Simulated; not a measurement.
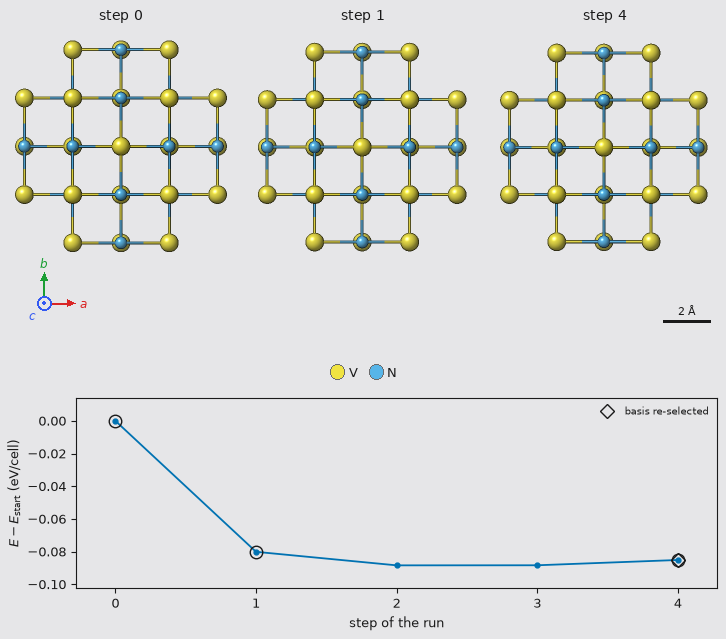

Frames of a relaxation of solid VN (a generated structure, set up in Fm-3m) (coarse preliminary run), marked on the history of the run. Style: ball-and-stick. Shown: the conventional cell (4 times the calculation's cell), along the c axis. Lengths and directions refer to the drawn axes.

Case: Ta → V on all its sites, cell and atoms relaxed.

Method: DFT PBEsol, scalar-relativistic, plane waves, PAW. Set-up: plane-wave cutoff 420 eV; k-point mesh 8 × 8 × 8; occupations gaussian; smearing width 0.1 eV; collinear spin; cell and atoms relaxed; force threshold 0.05 eV/Å; at most 60 steps.

What happens along the run?

Answer. No atom moves by more than 0.005 Å relative to the cell. The drawn cell changes as follows: a = b = c 4.170 → 4.074 Å (−2.3 %); the volume changes by −6.7 %. Some distances before and after: V–V 2.949 → 2.881 Å, N–V 2.085 → 2.037 Å. The space group stays Fm-3m (No. 225). After 3 accepted moves (4 points after the start) the energy has fallen by 85.1 meV per cell of the calculation. All forces vanish by symmetry, so only the cell relaxes. The pressure goes from −20.77 to −0.29 GPa. At 1 point the geometry stayed and the basis and grid were re-selected for the new cell (energy shift of 3.2 meV per cell of the calculation at most each time). The program noted that the starting moments weren't kept. Energy changes below include the shifts from bases selected anew. From step 0 to 1: volume −4.9 %, energy −80.1 meV per cell of the calculation. From step 1 to 4: volume −2.0 %, energy −5.0 meV per cell of the calculation.

| step | E − E(0), meV/atom | pressure, GPa | volume, Å³/atom | note |
| --- | --- | --- | --- | --- |
| 0 | 0.00 | -20.77 | 9.064 |  |
| 1 | -40.05 | -6.53 | 8.623 |  |
| 2 | -44.19 | 0.83 | 8.434 |  |
| 3 | -44.17 | 0.00 | 8.454 |  |
| 4 | -42.55 | -0.29 | 8.454 | same geometry, new basis |

Time and hardware: the PBEsol cell relaxation behind this (2 atoms in its input) needed 9.8 s on one thread of Intel Xeon Platinum 8375C (Ice Lake), with a peak memory of 0.34 GiB. Launch command: `dft run input.yaml --threads 1 --pin off --max-ram 2560MiB --backend cpu --events-out ev --progress --plain --runs-dir out`. The host was shared, and the program was a development build.
